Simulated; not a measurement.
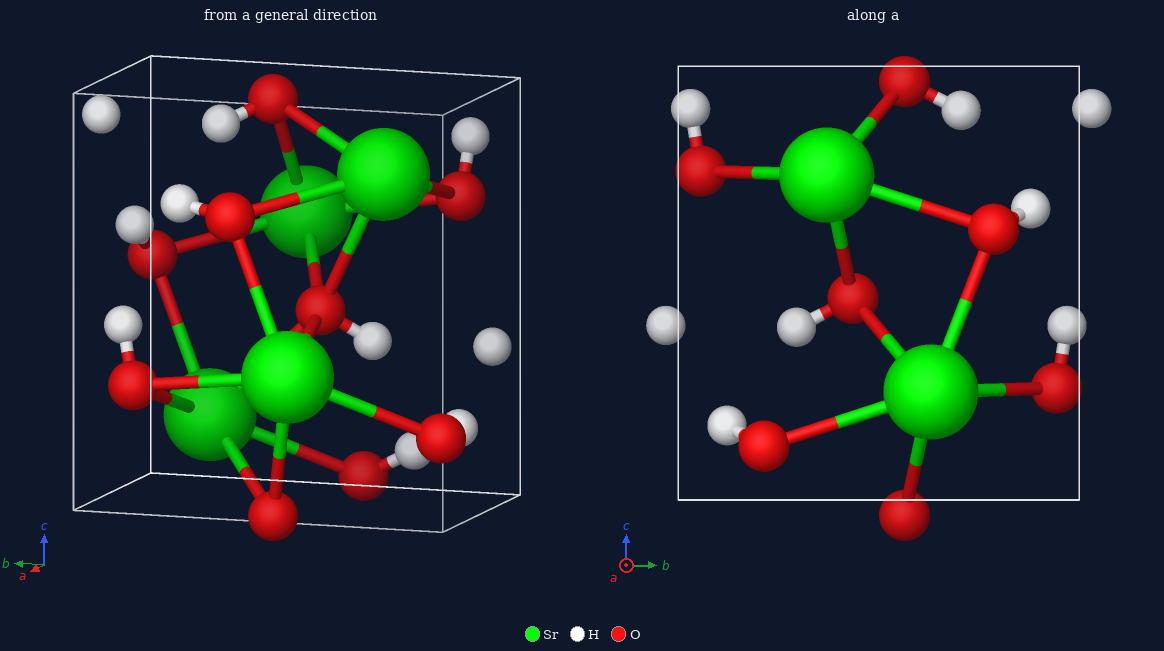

An orthographic ball-and-stick view of the structure, from a general direction and along the a axis. Thin lines show the unit cell, with boundary atoms drawn in all their periodic places.

Size of the cell: a = 3.66 Å, b = 6.12 Å, c = 6.62 Å, α = 90.00°, β = 90.00°, γ = 90.02°.

The composition is SrH$_{4}$O$_{3}$.

What is H bonded to?

Answer. Each H has one O at about 1.0 Å.

Does the bonding give isolated units, chains, sheets or a framework?

Answer. The bonds build SrH4O3 layers parallel to (010).

Starting structure: a structure listed in the Materials Project. Earlier steps of the study may have refined or changed the cell and positions. The program was used for an electronic-structure calculation on it.

The run behind this (16 atoms in its input) took 38 s on one thread of Arm Neoverse V1. The host was shared, and the program was a development build.
